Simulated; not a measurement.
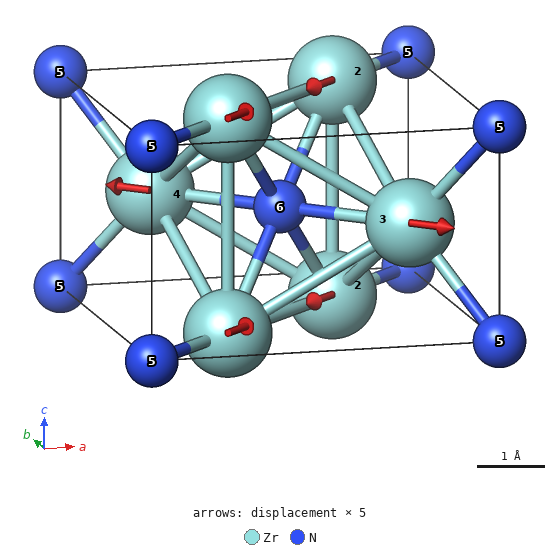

This is a relaxation of solid Zr$_{2}$N (set up in P4_2/mnm). The starting structure is drawn; red arrows show the displacements (the part carried along by the change of the cell is left out), magnified 5 times.

Style: ball-and-stick. Shown: the cell of the calculation, slightly off an axis.

Case: relaxed kmesh: [1, 1, 2] Gamma-centred.

The calculation used DFT PBEsol, scalar-relativistic, plane waves, PAW. Settings: plane-wave cutoff 420 eV; k-point mesh 1 × 1 × 2; occupations gaussian; smearing width 0.1 eV; no spin polarisation; cell and atoms relaxed; force threshold 0.01 eV/Å; at most 60 steps.

### Atoms of which element are displaced furthest, and by how much?

Zirconium: up to 0.16 Å, against 0.00 Å for nitrogen.

### Describe the change and its energy.

The largest moves relative to the cell, 0.16 Å, are those of Zr atoms. N stays in place. The drawn cell changes as follows: a = b 5.413 → 5.596 Å (+3.4 %), c 3.308 → 3.162 Å (−4.4 %); the volume changes by +2.2 %. Some distances before and after: N–Zr 2.267 → 2.501 Å, Zr–Zr 3.121 → 2.911 Å, Zr–Zr 3.308 → 3.162 Å, N–Zr 2.274 → 2.149 Å. The space group stays P4_2/mnm (No. 136). The energy falls by 123 meV per atom in 6 accepted moves (9 points after the start). Largest force component: 0.78 eV/Å at the start, 0.0059 eV/Å at the end. Pressure: −1.93 GPa at the start and −0.01 GPa at the end. The line search rejected the trial step at point 3 of the run, counted from 0. The SCF was repeated twice at an unchanged geometry on a basis and grid sized afresh for the cell, which shifted the energy by 1.2 meV per atom at most.

Limits of the set-up: the k-point mesh may be coarse for a cell with partly filled bands.

Cost: the PBEsol cell relaxation behind this (6 atoms in its input) took 8.4 s on one thread of Arm Neoverse V1, with a peak memory of 0.32 GiB. Command: `dft run input.yaml --threads 1 --pin off --max-ram 2560MiB --backend cpu --events-out ev --progress --plain --runs-dir out`. The host was shared, and the program was a development build.
